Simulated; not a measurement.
LaNiC2

Input file:

```
crystal:
  lattice:
    - [3.9512971495, 0.0, 0.0]
    - [0.0, 2.2629183471, 3.0172499828]
    - [0.0, -2.2629183471, 3.0172499828]
  atoms:
    - { symbol: La, position: [0.0, 0.0009286226, 0.0009286226] }
    - { symbol: Ni, position: [0.5, 0.6116988353, 0.6116988353] }
    - { symbol: C, position: [0.5, 0.4519744612, 0.1503970809] }
    - { symbol: C, position: [0.5, 0.1503970809, 0.4519744612] }
basis:
  ecutwfc: 420
kpoints:
  mp_grid: { grid: [10, 12, 12] }
hamiltonian:
  xc: pbesol
scf:
  occupations: { method: fermi_dirac, width: 0.15 }
output:
  forces: true
  stress: true
  eigenvalues: true
  write_density: true
  write_potential: true
  elf: true
  volumetric_format: npy
relax:
  adjacent_minimum: "off"
  f_tol: 0.001
  max_steps: 60
  cell: { stress_tol: 0.01 }
```

Launched as:

```sh
dft run input.yaml --threads 2 --pin off --max-ram 5120MiB --backend cpu --events-out ev --progress --plain --runs-dir out
```

Below, planes, directions and counts refer to the conventional cell (a = 3.95 Å, b = 4.52 Å, c = 6.05 Å, α = 90.00°, β = 90.00°, γ = 90.00°).

The fields are those of the relaxed geometry.

Space group Amm2; a structure from a database of computed crystals, not necessarily the ambient phase; computed without spin polarisation.

Computed with DFT PBEsol, scalar-relativistic, plane waves, PAW.

Predict the valence pseudo-density and electron localisation function between the atoms.

C–C (1.36 Å): ρ is about 2.2 e/Å³ halfway; the ELF peaks at about 0.90 between the atoms.
Ni–C (1.95 Å): ρ is about 0.73 e/Å³ halfway; the ELF peaks at about 0.85 in the valence shell of C, 0.6 Å from its nucleus, and is about 0.30 at the midpoint.
Ni–C (1.99 Å): ρ is about 0.68 e/Å³ halfway; the ELF peaks at about 0.70 in the valence shell of C, 0.6 Å from its nucleus, and is about 0.30 at the midpoint.

Metal or insulator at this level of theory?

It has no gap at the Fermi level in this calculation.

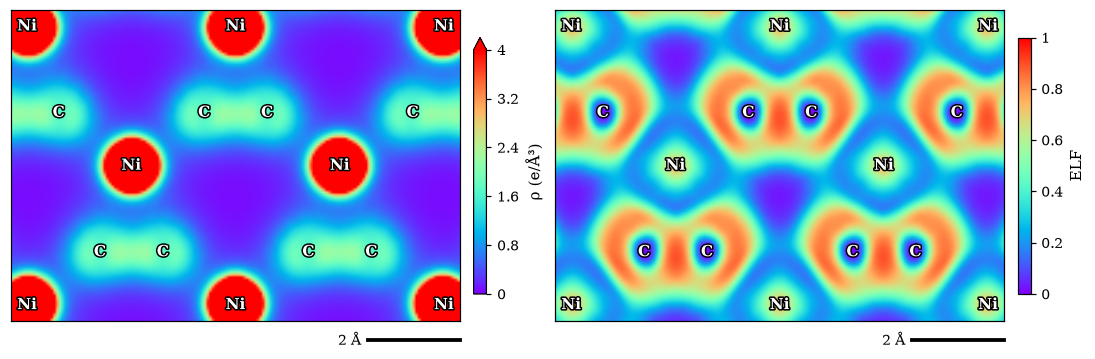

Computed valence pseudo-density and electron localisation function on the (100) plane of the conventional cell, in this order. 

The density is the valence pseudo-density of a PAW calculation; it isn't the true density close to the nuclei.

Timing: the PBEsol cell relaxation behind this (4 atoms in its input) took 4.2 min of wall time on 2 threads of Arm Neoverse V1, with a peak memory of 0.66 GiB. The host was shared with other jobs. The program was a development build.
